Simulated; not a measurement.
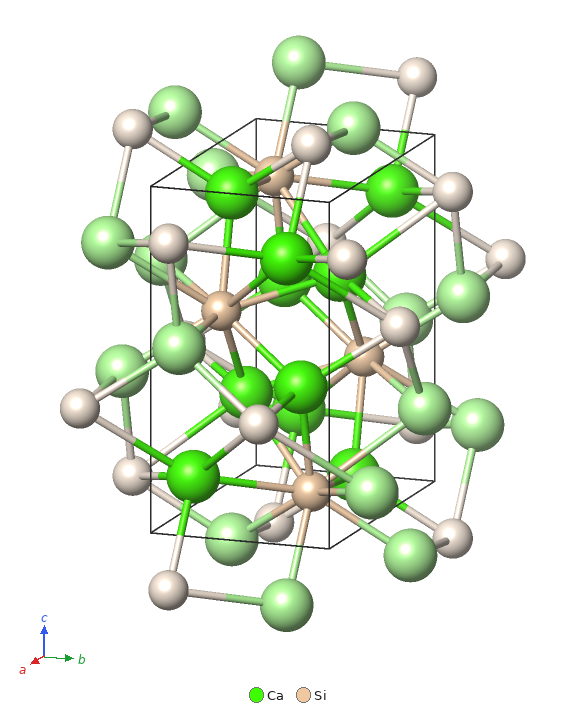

Ball-and-stick drawing of the structure, looking slightly off an axis. Thin lines show the conventional unit cell, with boundary atoms drawn in all their periodic places. Periodic images bonded to atoms of the box are shown as well, in fainter colours.

Ca2Si, space group Pnma (No. 62), a = 7.616 Å, b = 4.814 Å, c = 9.012 Å, α = 90.00°, β = 90.00°, γ = 90.00°. It derives from a structure listed in the Materials Project. Earlier steps of the study may have refined or changed the cell and positions. It was the input of a calculation with the program.

This one geometry was computed with an electronic-structure code (DFT, plane waves, PAW) at four levels of theory: r2SCAN, PBE, PBE0 and HSE06. It was relaxed beforehand with r2SCAN.

Q: How does the band gap change with the level of theory?

A: PBE: a gap of 0.30 eV, direct; r2SCAN: a gap of 0.53 eV, direct; HSE06: a gap of 0.71 eV, direct; PBE0: a gap of 1.33 eV, direct.

Q: Collect the results in a table.

A:
| level | cutoff (eV) | k-mesh of the run's cell | gap (eV) | pressure (GPa) |
| --- | --- | --- | --- | --- |
| r2SCAN | 500 | 4×6×4 | 0.53 | 0.0 |
| PBE | 420 | 4×6×4 | 0.30 | 0.1 |
| PBE0 | 420 | 2×4×2 | 1.33 | 0.1 |
| HSE06 | 420 | 2×4×2 | 0.71 | 0.3 |

Gaps are taken on the k-mesh, the band path or extra points of each run.

Wall time of the runs with 12 atoms in the input: r2SCAN single point, 7.5 s; PBE band structure, 7.9 s; HSE06 single point, 96 s; PBE0 single point, 1.7 min. They ran on one NVIDIA H100 GPU, with 2 threads of AMD EPYC 7R13 (Zen 3). This isn't a like-for-like benchmark. The hosts were shared with other jobs. The program was a development build.
